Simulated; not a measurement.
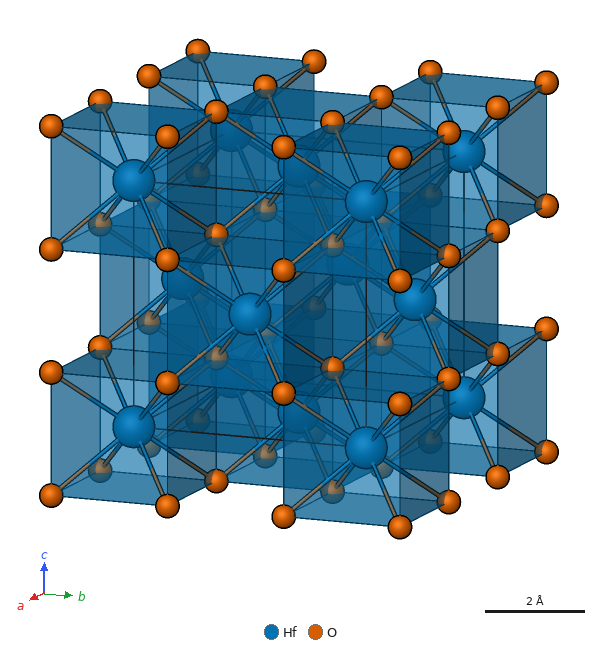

The starting point is a symmetric starting cell of HfO2. Style: polyhedral. Shown: the conventional cell (4 times the calculation's cell), slightly off an axis. Lengths and directions refer to the drawn axes.

The calculation used DFT PBE, scalar-relativistic, plane waves, PAW. Settings: plane-wave cutoff 420 eV; k-point mesh 8 × 8 × 8; occupations gaussian; smearing width 0.02 eV; no spin polarisation.

Now this is done to it. All lengths are scaled by +1.6 % (volume +4.9 %), the atoms keeping their fractional coordinates. No relaxation follows. The starting cell wasn't computed here and needn't be at equilibrium, so pressure and forces aren't due to the change alone.

Q: What does the calculation give for the changed structure?

A: Near-neighbour distances before and after: Hf–O 2.215 → 2.250 Å. The space group stays Fm-3m (No. 225). The pressure is −12.6 GPa (not all of it need come from the change, since the unchanged cell can be under pressure at this level too). All forces vanish by symmetry.

The changed structure in the same view:

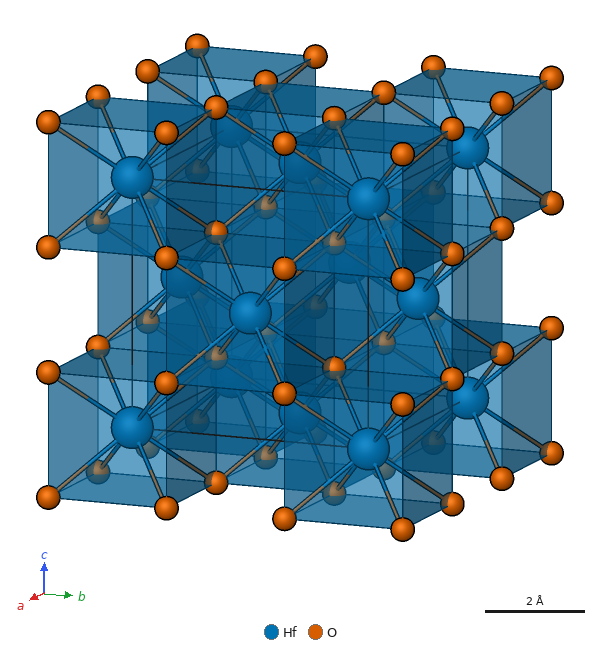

Run time: the PBE single point behind this (3 atoms in its input) took 3.5 s (wall time) on one thread (processor not recorded). Command: `dft run input.yaml --threads 1 --pin off --max-ram 1331MiB --backend cpu --events-out ev --progress --plain --runs-dir out`. The program was a development build.
